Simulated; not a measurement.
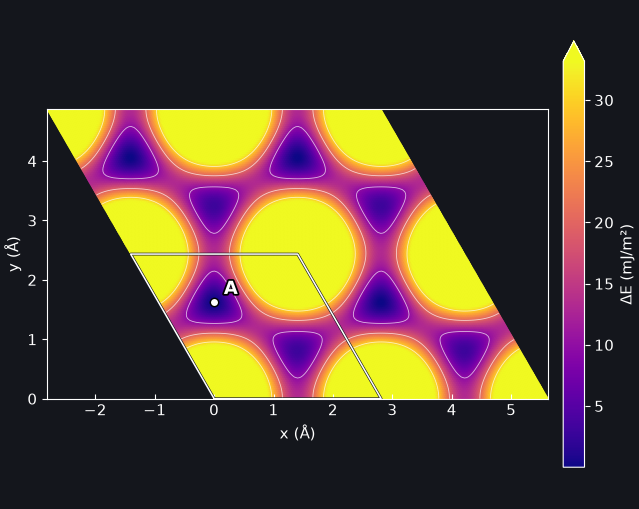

A bilayer of two NiO₂ sheets (1T type) (6 atoms in the cell). The upper layer of a bilayer is slid over the lower one; relaxed at each slide: the heights of all atoms; the origin of the map has O4 above O3. Places are given modulo a cell vector. The map is drawn in real space over the plane of the slide. The scan uses a 6 × 6 grid; 10 points were computed and 26 follow by symmetry. Energies are in mJ/m², from the lowest grid point. Theory: DFT PBE+D3(BJ), scalar-relativistic, plane waves, PAW. Settings: cutoff 420 eV, k-mesh 12×12×1, gaussian smearing 0.05 eV, no spin polarisation.

The picture shows a smooth colour map with a few white contour lines, the outline of one cell of the 2 × 2 shown, one colour for all values above the top of the scale, the point A. Between grid points the surface is interpolated.

### Find the lowest pass out of the well at A.

The easiest path leads from the well at (2/6, 4/6) of the cell vectors to the well at (4/6, 2/6) of the cell vectors, about 3 mJ/m² higher. Its highest point lies about 13 mJ/m² above the bottom of the first well on the interpolated surface, at (3/6, 0/6) of the cell vectors. Seen from the upper well the barrier is about 10 mJ/m². This is the barrier on the constrained surface; relaxing the other coordinates would change it.

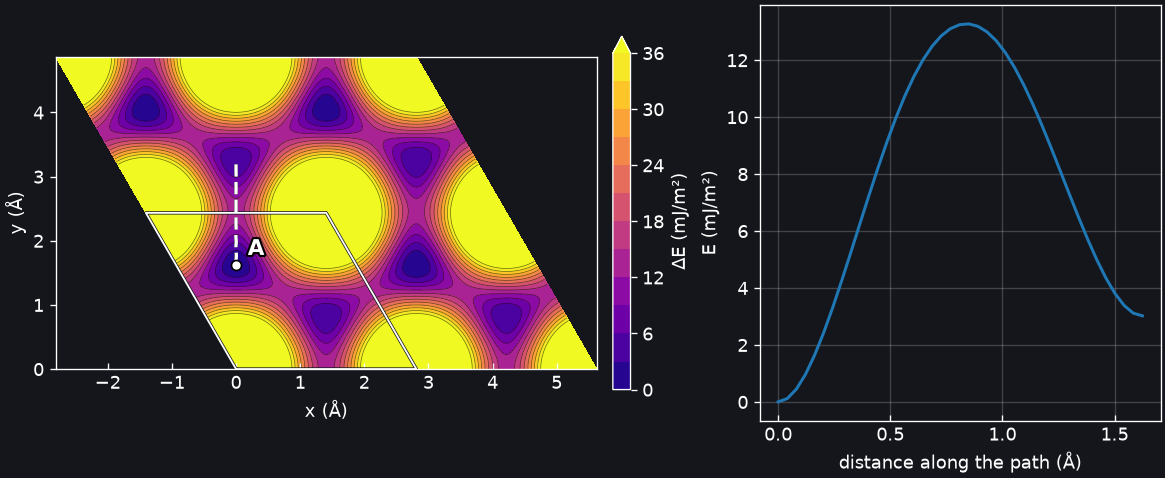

Drawn: filled contours, a line along the lowest path, the outline of one cell of the 2 × 2 shown, one colour for all values above the top of the scale, the energy along the path at the right. Between grid points the surface is interpolated.

Time and hardware: the run behind this (6 atoms in its input) took 50 min on one thread of Arm Neoverse N1. Command: `dft run input.yaml --threads 1 --pin off --max-ram 3072MiB --backend cpu --events-out ev --progress --plain --runs-dir out`. The host was shared, so the time is rough. The program was a development build.
